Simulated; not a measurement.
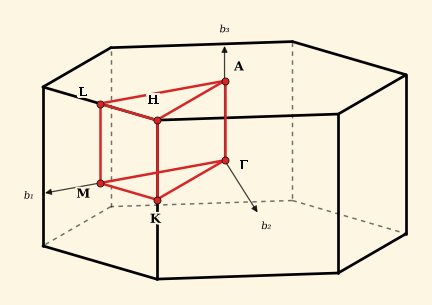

Crystal: Si, coordinates from a relaxation with DFT, revPBE, plane waves (420 eV) with PAW, scalar-relativistic; the starting structure was generated, so it need not be a known form of this composition. The figure shows the first Brillouin zone with its special points and a band path. Geometry calculated from the standardised cell; symmetry tolerance 0.002 Å.

Labels and path follow the convention of Hinuma et al. (2017), as computed by seekpath; the arrows show the directions of the reciprocal primitive vectors b₁, b₂, b₃.

> Name the Bravais lattice of the crystal.

A primitive hexagonal lattice (hP; extended symbol hP2). The zone is a hexagonal prism in its combinatorial type: 8 faces (6 with 4 edges, 2 with 6 edges), 18 edges, 12 vertices.

> In which order does the conventional band path visit the special points?

Γ–M–K–Γ–A–L–H–A | L–M | H–K

Time and hardware: the revPBE relaxation behind this (2 atoms in its input) needed 4.4 s on 2 threads of Arm Neoverse V2. The host was shared, so the time is rough. The program was a development build.
